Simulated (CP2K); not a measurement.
Input

```
&GLOBAL
  PROJECT inas_scf
  RUN_TYPE ENERGY_FORCE
  PRINT_LEVEL LOW
&END GLOBAL
&FORCE_EVAL
  METHOD QS
  STRESS_TENSOR ANALYTICAL
  &DFT
    BASIS_SET_FILE_NAME BASIS_MOLOPT_UZH
    POTENTIAL_FILE_NAME POTENTIAL_UZH
    &MGRID
      CUTOFF 675
      REL_CUTOFF 60
      NGRIDS 4
    &END MGRID
    &QS
      METHOD GPW
      EPS_DEFAULT 1.0E-9
    &END QS
    &KPOINTS
      SCHEME MONKHORST-PACK 8 8 8
      GAMMA_CENTERED T
      SYMMETRY T
      SYMMETRY_BACKEND SPGLIB
    &END KPOINTS
    &SCF
      SCF_GUESS ATOMIC
      EPS_SCF 1.0E-6
      MAX_SCF 100
      ADDED_MOS 10
      CHOLESKY OFF
      EPS_EIGVAL 1.0E-7
      &DIAGONALIZATION ON
        ALGORITHM STANDARD
      &END DIAGONALIZATION
      &MIXING ON
        METHOD BROYDEN_MIXING
        ALPHA 0.4
        BETA 1.5
        NBUFFER 8
      &END MIXING
      &SMEAR ON
        METHOD FERMI_DIRAC
        ELECTRONIC_TEMPERATURE 580.23
      &END SMEAR
    &END SCF
    &XC
      &XC_FUNCTIONAL PBE
      &END XC_FUNCTIONAL
    &END XC
    &PRINT
      &KPOINTS ON
      &END KPOINTS
      &MULLIKEN ON
      &END MULLIKEN
      &MO ON
        ENERGIES T
        OCCUPATION_NUMBERS T
        &EACH
          QS_SCF 0
        &END EACH
        ADD_LAST NUMERIC
      &END MO
      &E_DENSITY_CUBE ON
        STRIDE 1
      &END E_DENSITY_CUBE
      &V_HARTREE_CUBE ON
        STRIDE 1
      &END V_HARTREE_CUBE
      &ELF_CUBE ON
        STRIDE 1
      &END ELF_CUBE
    &END PRINT
  &END DFT
  &SUBSYS
    &CELL
      ABC 4.2680965312 4.2680965313 4.2680965312
      ALPHA_BETA_GAMMA 60.0000000003 60.0000000000 60.0000000005
      PERIODIC XYZ
    &END CELL
    &COORD
      In  0.0000000000 0.0000000000 0.0000000000
      As  6.4021447968 3.6962800219 2.6136646686
    &END COORD
    &KIND In
      BASIS_SET TZVP-MOLOPT-PBE-GTH-q13
      POTENTIAL GTH-PBE-q13
    &END KIND
    &KIND As
      BASIS_SET TZVP-MOLOPT-PBE-GTH-q5
      POTENTIAL GTH-PBE-q5
    &END KIND
    &PRINT
      &ATOMIC_COORDINATES ON
      &END ATOMIC_COORDINATES
      &CELL ON
      &END CELL
      &SYMMETRY ON
      &END SYMMETRY
    &END PRINT
  &END SUBSYS
  &PRINT
    &FORCES ON
    &END FORCES
    &STRESS_TENSOR ON
    &END STRESS_TENSOR
  &END PRINT
&END FORCE_EVAL
```

Launched as:

```sh
OMP_NUM_THREADS=1 cp2k.psmp -i inas_scf.inp -o inas_scf.out
```

Below, planes, directions and counts refer to the conventional cell (a = 6.04 Å, b = 6.04 Å, c = 6.04 Å, α = 90.00°, β = 90.00°, γ = 90.00°).

Space group F-43m; computed pressure about 5 GPa in this cell.

Computed with Kohn-Sham DFT of a periodic cell, PBE, GTH-PBE with UZH-TZVP basis (CP2K 2026.2).

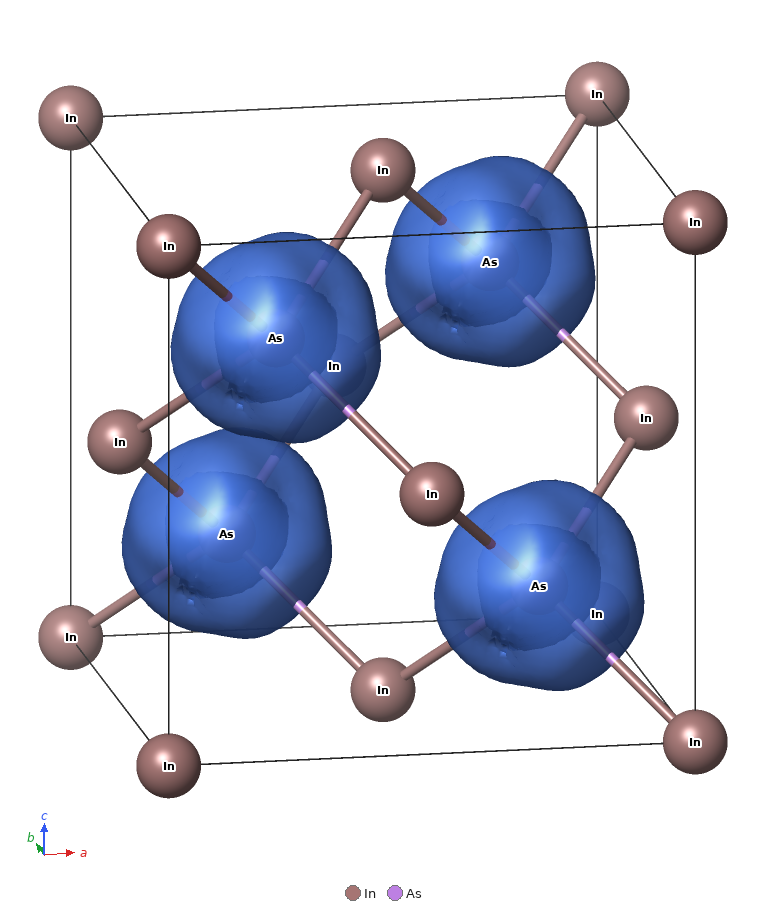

InAs. Isosurface of the electron localisation function at 0.75 (blue), seen slightly off an axis. Core shells and regions of very low density are left out. Sticks mark near contacts.

Core electrons are replaced by pseudopotentials, and the valence fields are smoothed inside the atomic spheres.

Where are the electrons localised?

The ELF exceeds this value in four regions wrapped around As (the valence shell of each), counted in one cell of 8 atoms. Regions shared between cells count once.

Values along some short contacts:
In–As (2.61 Å): the ELF is about 0.55 at the midpoint.

Cost: the PBE single point behind this (2 atoms in its input) took 56 s (wall time) on one thread of Arm Neoverse V2. The host was shared with other jobs.
